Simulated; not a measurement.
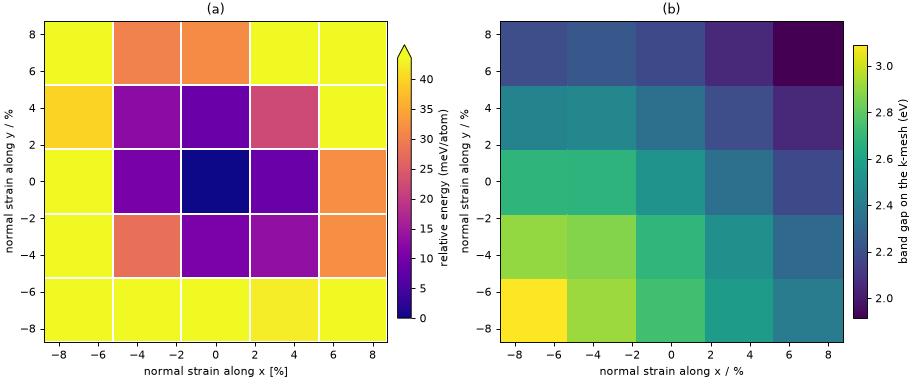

MgSe (P6_3mc, No. 186; 4 atoms in the cell). The energy is mapped over two homogeneous strains (x along [1 0 0], y along [1 2 0], z along [0 0 1] of the conventional cell). Coordinates scanned: (1) normal strain along x; (2) normal strain along y. Nothing is relaxed (fractional coordinates fixed). Grid: 5 × 5 points. Energies: meV/atom, counted from the lowest grid point. Theory: DFT PBEsol, scalar-relativistic, plane waves, PAW. Settings: cutoff 520 eV, k-mesh 6×6×4 in the order of the run's cell vectors, gaussian smearing 0.05 eV, no spin polarisation.

Panel (a) is the energy and panel (b) the computed band gap on the k-mesh on the same grid.

Drawn: one coloured cell a grid point, one colour for all values above the top of the scale.

How does the band gap on the k-mesh vary over the map, and what is it at the lowest grid point?

Answer. It runs from 1.91 eV at normal strain along x = 7.0 %, normal strain along y = 7.0 % to 3.09 eV at normal strain along x = −7.0 %, normal strain along y = −7.0 %. At the lowest grid point, normal strain along x = 0.0 %, normal strain along y = 0.0 %, it is 2.52 eV.

Run time: the run behind this (4 atoms in its input) took 5.9 min (wall time) on one thread of Arm Neoverse V1. Launch command: `dft run input.yaml --threads 1 --pin off --max-ram 2048MiB --backend cpu --events-out ev --progress --plain --runs-dir out`. The host was shared, so the time is rough. The program was a development build.
